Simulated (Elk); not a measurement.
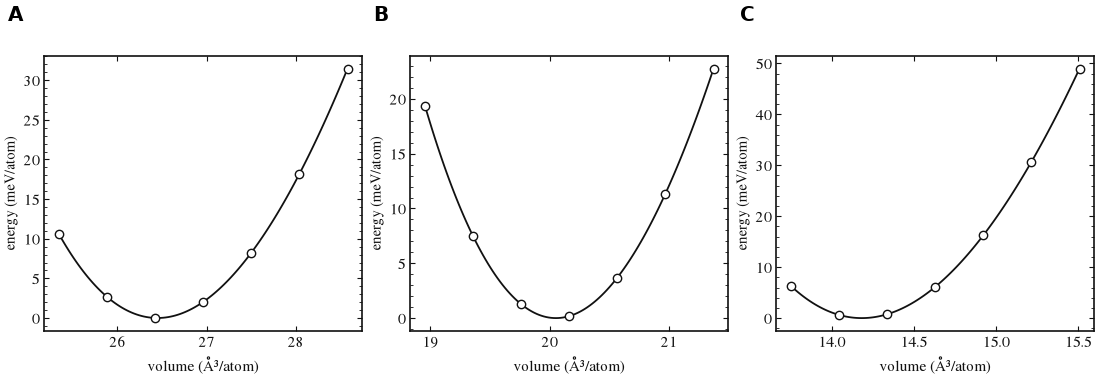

Each panel shows the energy against volume for one of these solids: Sb, I4/mmm (No. 139); Si, Fd-3m (No. 227); TiSi, Cmmm (No. 65).

Method: all-electron LAPW DFT, no spin polarisation; energies at scaled volumes of the given cell, shape and fractions fixed, counted from the fit's minimum, third-order Birch-Murnaghan fit (Elk 11.2.3 (patched build)). Level: PBEsol.

> Which panel belongs to which solid?

A is Sb (energy from −0.01 meV/atom to 31.47 meV/atom, V0 26.45 Å³/atom, B0 67.9 GPa); B is Si (energy from 0.18 meV/atom to 22.76 meV/atom, V0 20.05 Å³/atom, B0 93.6 GPa); C is TiSi (energy from 0.64 meV/atom to 48.97 meV/atom, V0 14.18 Å³/atom, B0 147 GPa).

For Sb, limits of the calculation: the atomic fractions, and in a volume scan the shape, are frozen while scaling, which makes layered, chain and framework solids too stiff.

For TiSi, limits of the calculation: the atomic fractions, and in a volume scan the shape, are frozen while scaling, which makes layered, chain and framework solids too stiff.

Wall time of the runs: PBEsol single point (2 atoms), 6.4 min on 4 threads; PBEsol equation of state (2 runs), 6 to 8.1 min each on 2 threads. They ran on various Arm Neoverse and Intel Xeon processors. The times give a sense of scale, and aren't a controlled comparison. The hosts were shared with other jobs.
